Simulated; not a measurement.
```
CELL_PARAMETERS angstrom
3.23910 0.00000 -3.23910
0.00000 -3.23910 3.23910
-6.47820 -6.47820 -6.47820
ATOMIC_POSITIONS crystal
In 0.33333 0.66667 0.66667
In 0.66667 0.33333 0.33333
In 0.00000 0.00000 0.00000
Sb 0.33333 0.66667 0.93003
Sb 0.66667 0.33333 0.59670
Sb 0.00000 0.00000 0.26337
```

Space group R3m; changed on purpose from its base cell (all Sb atoms moved -0.150 Å, as atom 2 along Cartesian [1 1 1]); not relaxed (largest force 0.9 eV/Å); computed pressure about 2 GPa in this cell.

Computed with an electronic-structure code, DFT r2SCAN, scalar-relativistic, plane waves, PAW.

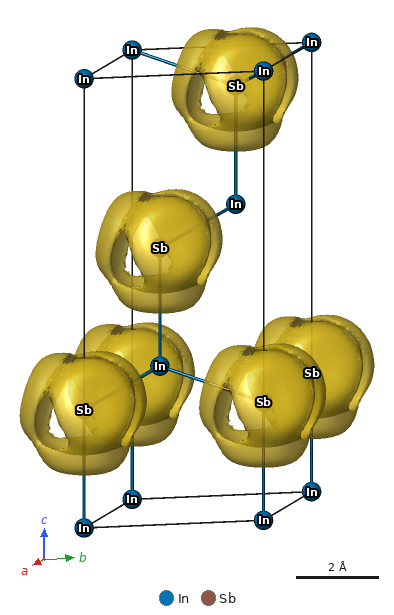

InSb. Isosurface of the ELF at 0.55 (yellow), seen slightly off an axis. Core shells and regions of very low density are left out. Sticks mark near contacts.

**Identify the bonds, lone pairs and shells in this picture.**

At this value the surface marks out three regions wrapped around Sb (the valence shell of each), counted in one cell of 6 atoms. Regions shared between cells count once.

Values along the shortest contacts:
In–Sb (2.76 Å): the ELF peaks at about 0.65 between the atoms. In–Sb (2.96 Å): the ELF peaks at about 0.70 between the atoms.

A run of the r2SCAN single point behind this (2 atoms in its input) took 47 s of wall time on one thread of Arm Neoverse V1, with a peak memory of 0.63 GiB. Command: `dft run input.yaml --threads 1 --pin off --max-ram 2560MiB --backend cpu --events-out ev --progress --plain --runs-dir out`. The host was shared, so the time is rough. The program was a development build.
